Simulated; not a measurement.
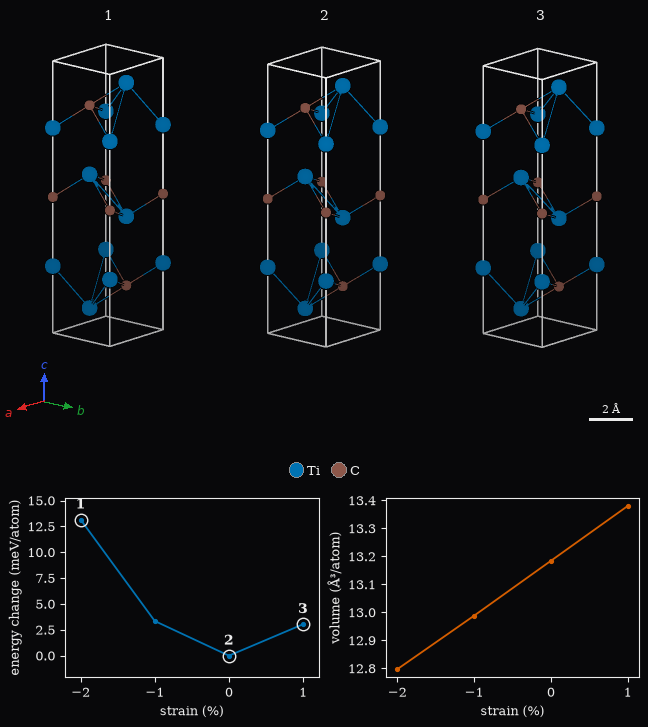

Members of a series of calculations on a crystal of Ti2C (set up in R-3m), marked on the first curve. The picture is a ball-and-stick view of the cell of the calculation, seen from a free direction.

All numbers below come from DFT r2SCAN, scalar-relativistic, plane waves, PAW. (plane-wave cutoff 500 eV; k-point mesh 12 × 12 × 4; occupations gaussian; smearing width 0.1 eV; no spin polarisation)

**Which kind of strain is it, and how does the structure respond?**

Biaxial strain in the a–b plane, c and atoms relaxed. 1 (strain −2.0 %): energy change 13.2 meV/atom, volume 12.80 Å³ per atom. 2 (strain 0.0 %): energy change 0.0 meV/atom, volume 13.18 Å³ per atom. 3 (strain 1.0 %): energy change 3.0 meV/atom, volume 13.38 Å³ per atom. The rest compares 1 with 3. The volume changes by +4.6 %, with a = b 3.016 → 3.109 Å (+3.1 %), c 14.616 → 14.388 Å (−1.6 %). Some distances before and after: C–Ti 2.091 → 2.119 Å, Ti–Ti 2.897 → 2.880 Å.

Limits of the set-up: without a dispersion correction the spacing of layers or molecules that only dispersion holds together is unreliable.

Wall-clock times with 9 atoms in the input, where recorded: r2SCAN single point, 83 s on one thread of Intel Xeon at 2.5 GHz (Skylake/Cascade Lake); r2SCAN cell relaxation (3 runs), 6.2 to 8 min each on one thread of AMD EPYC (Zen 3). Each time covers all that its run computed. The hosts were shared, so the times are rough. The program was a development build.
